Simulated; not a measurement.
System: TiTe.

The calculation's input:

```
crystal:
  lattice:
    - [3.6882082514, 0.0, 0.0]
    - [-1.8441041257, 3.1940820402, 0.0]
    - [0.0, 0.0, 7.2607729157]
  atoms:
    - { symbol: Ti, position: [0.0, 0.0, 0.0] }
    - { symbol: Ti, position: [0.0, 0.0, 0.5] }
    - { symbol: Te, position: [0.3333333333, 0.6666666667, 0.25] }
    - { symbol: Te, position: [0.6666666667, 0.3333333333, 0.75] }
basis:
  ecutwfc: 420
kpoints:
  mp_grid: { grid: [12, 12, 6] }
hamiltonian:
  xc: pbe
scf:
  occupations: { method: gaussian, width: 0.1 }
output:
  forces: true
  stress: true
  eigenvalues: true
  write_density: true
  write_potential: true
  elf: true
  volumetric_format: npy
relax:
  adjacent_minimum: "off"
  f_tol: 0.01
  max_steps: 80
  cell: { stress_tol: 0.05 }
```

Command:

```sh
dft run input.yaml --threads 1 --pin off --max-ram 2560MiB --backend cpu --events-out ev --progress --plain --runs-dir out
```

Below, planes, directions and counts refer to the conventional cell (a = 3.68 Å, b = 3.68 Å, c = 7.27 Å, α = 90.00°, β = 90.00°, γ = 120.00°).

The fields are those of the relaxed geometry.

Space group P6₃/mmc; a structure taken from a database or generated by program, which may or may not match a known phase; computed without spin polarisation.

Computed with DFT PBE, scalar-relativistic, plane waves, PAW.

**Predict the valence pseudo-density and electron localisation function between the atoms.**

Ti–Te (2.80 Å): ρ at the midpoint is about 0.31 e/Å³, with its minimum of 0.27 e/Å³ about 1.2 Å from Ti; the ELF is about 0.50 at the midpoint.

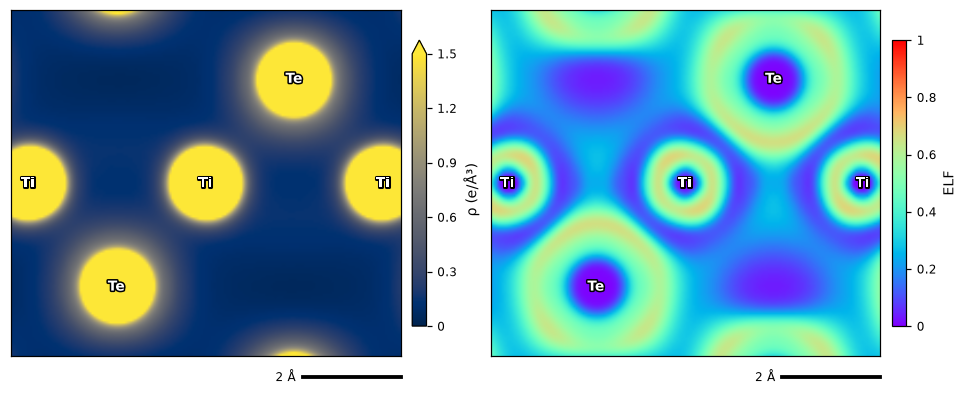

Computed valence pseudo-density and electron localisation function on the (110) plane of the conventional cell, in this order. 

The density is the valence pseudo-density of a PAW calculation; it isn't the true density close to the nuclei.

The PBE cell relaxation behind this (4 atoms in its input) took 65 s of wall time on one thread of Intel Xeon at 2.7 GHz, with a peak memory of 0.51 GiB. The host was shared with other jobs. The program was a development build.
